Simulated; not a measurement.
## Two runs on W

System: W (Im-3m, 1 atom in the cell).
Method of the first run: Kohn-Sham DFT of a periodic cell, RPBE, built-in PAW, no spin polarisation.

The structure derives from an entry of the Crystallography Open Database. Text and figures count atoms from 1; the logs count them from 0 in places.

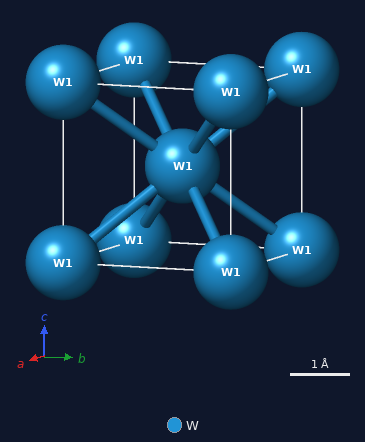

**Figure 1.** The input geometry (ball-and-stick view of the cell 2 times as large as that of the calculation, set on its symmetry axes, seen slightly off an axis; atoms are numbered from 1 in the order of the input). Near neighbours in the crystal (not all of them lie inside the picture): W has 8 W at 2.68 Å.

## The input, the first run
```yaml
crystal:
  lattice:
    - [-1.5500431812, 1.5500431812, 1.5500431812]
    - [1.5500431812, -1.5500431812, 1.5500431812]
    - [1.5500431812, 1.5500431812, -1.5500431812]
  atoms:
    - { symbol: W, position: [0.0, 0.0, 0.0] }
hamiltonian:
  xc: rpbe
  pseudopotentials: { kind: paw }
kpoints:
  mp_grid: { grid: [12, 12, 12] }
scf:
  occupations: { method: fermi_dirac, width: 0.05 }
output:
  forces: true
  stress: true
  eigenvalues: true
```

Launched with:
```bash
dft run input.yaml --threads 2 --pin off --max-ram 5120MiB --backend cpu --events-out ev --progress --plain --runs-dir out
```

Hardware: 2 threads of Arm Neoverse V1, 24 GiB of memory available, shared host.

## Output, shortened to warnings, some set-up lines, iterations and results (the first run)
```
Basis set: ecut = 420 eV, 321 PW (Γ), exchange–correlation on 36×36×36 points (8 copies of the dense FFT grid, shifted against one another)
Symmetry: 48 space group operations
k-points: 72 of 1728
Initial density: superposition of atomic densities (neutral atoms: chi_scale 0, normalization atom), corrected by the library's trained network
[...]
SCF iter   1: F=—  HF=-10397.423237 eV  |F-HF|=—  |Δ(HF+E_count)|=         —  Δρ=2.71e-3  dr2=3.87e-4  ethr=1.77e-3  ⟨swp⟩=5.1  Hψ=4225  notcnv=0
SCF iter   2: F=—  HF=-10397.422925 eV  |F-HF|=—  |Δ(HF+E_count)|=   3.12e-4  Δρ=1.28e-3  dr2=6.62e-5  ethr=2.76e-6  ⟨swp⟩=2.1  Hψ=1616  notcnv=0
SCF iter   3: F=—  HF=-10397.422950 eV  |F-HF|=—  |Δ(HF+E_count)|=   2.55e-5  Δρ=1.74e-4  dr2=2.53e-6  ethr=4.73e-7  ⟨swp⟩=2.1  Hψ=1186  notcnv=0
SCF iter   4: F=—  HF=-10397.422951 eV  |F-HF|=—  |Δ(HF+E_count)|=   3.50e-7  Δρ=1.03e-4  dr2=1.24e-6  ethr=1.80e-8  ⟨swp⟩=2.0  Hψ=1291  notcnv=0
SCF iter   5: F=—  HF=-10397.422950 eV  |F-HF|=—  |Δ(HF+E_count)|=   5.11e-7  Δρ=3.00e-5  dr2=1.05e-7  ethr=8.83e-9  ⟨swp⟩=3.0  Hψ=1267  notcnv=0
SCF iter   6: F=-10397.422950 eV  HF=-10397.422950 eV  |F-HF|=1.82e-9  |Δ(HF+E_count)|=   4.59e-8  Δρ=4.46e-6  dr2=2.29e-9  ethr=7.14e-10  ⟨swp⟩=4.7  Hψ=2876  notcnv=0
SCF 1 converged in 6 iterations: F = -10397.422950 eV  dr2 = 2.29e-9
SCF converged after 6 iterations
Free energy (F): -10397.422950 eV
Harris-Foulkes:  -10397.422950 eV  (|F-HF|=1.82e-9)
Internal energy: -10397.417837 eV  (E = F + TS)
E sigma→0 (E₀):  -10397.420393 eV
Entropy (-TS):   -0.005113 eV (-5.113 meV/atom)
Fermi energy:    24.315942 eV
--- Per-component energies (eV) ---
  E_band       = -58.079172
  E_kinetic    = 453.932873
  E_local      = -554.708445  (includes V_loc(G=0)·N_el)
  E_nonlocal   = -0.069306
  E_hartree    = 203.854952
  E_xc         = -268.599910
  E_vxc        = -240.456094  (∫ρ·V_xc dr)
  E_paw        = -8575.224324  (= ΣΔE_a)
  E_vpaw       = -124.486714  (= ΣTr[D̂ρ^β])
  E_aug_tail   = -0.000058  (compensation charges beyond the density's cutoff)
  E_ewald      = -1656.586045
  E_core_change = -0.017574  (= ΣΔE_core)
  E_smearing   = -0.005113  (= −TS)
  E_closure    = 0.000000  (closes the sum)
  Σ components = -10397.422950   (vs F -10397.422950, Δ=0.00e0)
--- Forces (eV/Å), atoms counted from 1 ---
  atom   1  W      0.00000000    -0.00000000     0.00000000
  max |Σ_I F_I| component: 5.42e-31 eV/Å
--- Stress (GPa, compression-positive) ---
       32.496916       0.000000       0.000000
        0.000000      32.496916       0.000000
        0.000000       0.000000      32.496916
  P = ⅓ Tr σ = 32.4969 GPa (324.969 kbar)
```

The input of the second run differs as follows (lines with − go, lines with + come):
```diff
-  xc: rpbe
+  xc: pbe
+  dispersion: d4
```

Predict how the results change.

The total energies belong to different models, so their difference says nothing on which is more stable or more accurate. The pressure goes from 32.50 to 20.66 GPa. The functional changes from RPBE to PBE. The number of SCF iterations is the same.

## Output, shortened to warnings, some set-up lines, iterations and results (the second run)
```
Basis set: ecut = 420 eV, 321 PW (Γ), exchange–correlation on 36×36×36 points (8 copies of the dense FFT grid, shifted against one another)
Symmetry: 48 space group operations
k-points: 72 of 1728
Initial density: superposition of atomic densities (neutral atoms: chi_scale 0, normalization atom), corrected by the library's trained network
[...]
SCF iter   1: F=—  HF=-10385.487426 eV  |F-HF|=—  |Δ(HF+E_count)|=         —  Δρ=2.14e-3  dr2=2.94e-4  ethr=1.77e-3  ⟨swp⟩=5.1  Hψ=4228  notcnv=0
SCF iter   2: F=—  HF=-10385.487068 eV  |F-HF|=—  |Δ(HF+E_count)|=   3.58e-4  Δρ=9.98e-4  dr2=4.31e-5  ethr=2.10e-6  ⟨swp⟩=2.3  Hψ=1690  notcnv=0
SCF iter   3: F=—  HF=-10385.487100 eV  |F-HF|=—  |Δ(HF+E_count)|=   3.18e-5  Δρ=1.82e-4  dr2=2.76e-6  ethr=3.08e-7  ⟨swp⟩=2.0  Hψ=1189  notcnv=0
SCF iter   4: F=—  HF=-10385.487101 eV  |F-HF|=—  |Δ(HF+E_count)|=   8.40e-7  Δρ=1.36e-4  dr2=2.26e-6  ethr=1.97e-8  ⟨swp⟩=2.0  Hψ=1294  notcnv=0
SCF iter   5: F=—  HF=-10385.487100 eV  |F-HF|=—  |Δ(HF+E_count)|=   7.38e-7  Δρ=7.00e-5  dr2=6.00e-7  ethr=1.61e-8  ⟨swp⟩=2.0  Hψ=1151  notcnv=0
SCF iter   6: F=-10385.487100 eV  HF=-10385.487100 eV  |F-HF|=3.26e-8  |Δ(HF+E_count)|=   2.51e-7  Δρ=1.80e-5  dr2=4.01e-8  ethr=7.14e-10  ⟨swp⟩=2.9  Hψ=3049  notcnv=0
SCF 1 converged in 6 iterations: F = -10385.487100 eV  dr2 = 4.01e-8
SCF converged after 6 iterations
Free energy (F): -10385.487100 eV
Harris-Foulkes:  -10385.487100 eV  (|F-HF|=3.26e-8)
Internal energy: -10385.481991 eV  (E = F + TS)
E sigma→0 (E₀):  -10385.484545 eV
Entropy (-TS):   -0.005109 eV (-5.109 meV/atom)
Fermi energy:    24.240591 eV
--- Per-component energies (eV) ---
  E_band       = -59.069810
  E_kinetic    = 453.848176
  E_local      = -555.541197  (includes V_loc(G=0)·N_el)
  E_nonlocal   = 0.776016
  E_hartree    = 203.861655
  E_xc         = -268.272294
  E_vxc        = -240.557260  (∫ρ·V_xc dr)
  E_paw        = -8562.803433  (= ΣΔE_a)
  E_vpaw       = -125.313223  (= ΣTr[D̂ρ^β])
  E_aug_tail   = -0.000057  (compensation charges beyond the density's cutoff)
  E_ewald      = -1656.586045
  E_disp       = -0.764812  (pairwise vdW)
  E_smearing   = -0.005109  (= −TS)
  E_closure    = 0.000000  (closes the sum)
  Σ components = -10385.487100   (vs F -10385.487100, Δ=0.00e0)
--- Forces (eV/Å), atoms counted from 1 ---
  atom   1  W      0.00000000    -0.00000000    -0.00000000
  max |Σ_I F_I| component: 3.37e-31 eV/Å
--- Stress (GPa, compression-positive) ---
       20.664509      -0.000000      -0.000000
       -0.000000      20.664509       0.000000
       -0.000000      -0.000000      20.664509
  P = ⅓ Tr σ = 20.6645 GPa (206.645 kbar)
```

## The two runs side by side

```csv
quantity,the first run,the second run
outcome,converged,converged
free energy per atom (eV),−10397.4230,−10385.4871
"energy per atom, smearing taken to zero (eV)",−10397.4204,−10385.4845
gap on the mesh (eV),0.00,0.00
pressure (GPa),32.50,20.66
largest force (eV/Å),0.000,0.000
SCF iterations,6,6
irreducible k-points,72,72
plane waves at Γ,321,321
wall time (shared host),0.64 s,0.65 s
```

For both runs: Spin–orbit coupling is left out, which matters for W. For the first run: Points of doubt noted for this run: forces on files of another functional. The cell is under a pressure of 32 GPa at this level, so it is not at its volume of zero pressure. For the second run: The cell is under a pressure of 21 GPa at this level, so it is not at its volume of zero pressure.
